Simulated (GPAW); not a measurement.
System: Ag (space group Fm-3m).

How it was computed, with GPAW 26.7.0: PAW DFT in plane waves, on a grid or in atomic orbitals, no spin polarisation; energies at scaled volumes of the given cell, shape and fractions fixed, counted from the fit's minimum, third-order Birch-Murnaghan fit. All runs: no spin polarisation.

- k mesh: 11×11×11
- occupations: Fermi–Dirac
- smearing width: 0.05 eV
- wave cutoff: 600 eV

Settings that differ: RPBE + D4: potentials GPAW-PAW-data-sets-(gpaw-data-1.2.1); TPSS: potentials GPAW-PAW-data-sets-(gpaw-data-1.2.1); PBEsol + D4: potentials PAW-data-sets-made-by gpaw-setup-for-the-functional; PBEsol: potentials PAW-data-sets-made-by gpaw-setup-for-the-functional.

Predict the energy against volume, with one curve for each functional. The cases: RPBE + D4; TPSS; PBEsol + D4; PBEsol.

The fitted equilibrium volumes, smallest first, are PBEsol + D4 16.207, PBEsol 16.615, RPBE + D4 16.863, TPSS 16.982 Å³/atom. The fitted bulk moduli, smallest first, are RPBE + D4 107.9, TPSS 109.1, PBEsol 119.3, PBEsol + D4 131.6 GPa.

RPBE + D4:
```tsv
volume (Å³/atom)	energy (meV/atom)
16.03	15.78
16.37	5.31
16.71	0.48
17.05	0.67
17.39	5.14
17.73	13.36
18.07	24.77
```

TPSS:
```tsv
volume (Å³/atom)	energy (meV/atom)
16.03	20.59
16.37	8.28
16.71	1.51
17.05	0.04
17.39	3.19
17.73	10.34
18.07	20.94
```

PBEsol + D4:
```tsv
volume (Å³/atom)	energy (meV/atom)
16.03	0.85
16.37	0.66
16.71	5.89
17.05	15.99
17.39	30.23
17.73	48.09
18.07	68.99
```

PBEsol:
```tsv
volume (Å³/atom)	energy (meV/atom)
16.03	8.43
16.37	1.46
16.71	0.17
17.05	3.95
17.39	12.13
17.73	24.09
18.07	39.30
```

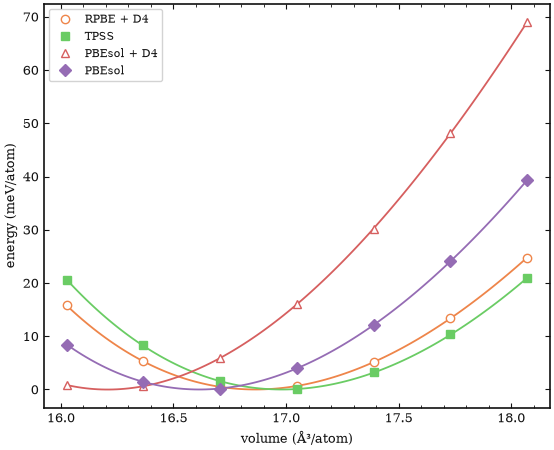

Note: the fit and the printed pressures may not fully agree, or the minimum may lie near the end of the range (TPSS).

Wall time of the runs: RPBE+D4 equation of state, 68 s; PBEsol+D4 equation of state, 74 s; PBEsol equation of state, 98 s; TPSS equation of state, 5.9 min. They ran on one thread of AMD EPYC 7R43 (Zen 3) or Intel Xeon Platinum 8488C (Sapphire Rapids). Each time covers all that its run computed. The hosts were shared, so the times are rough.
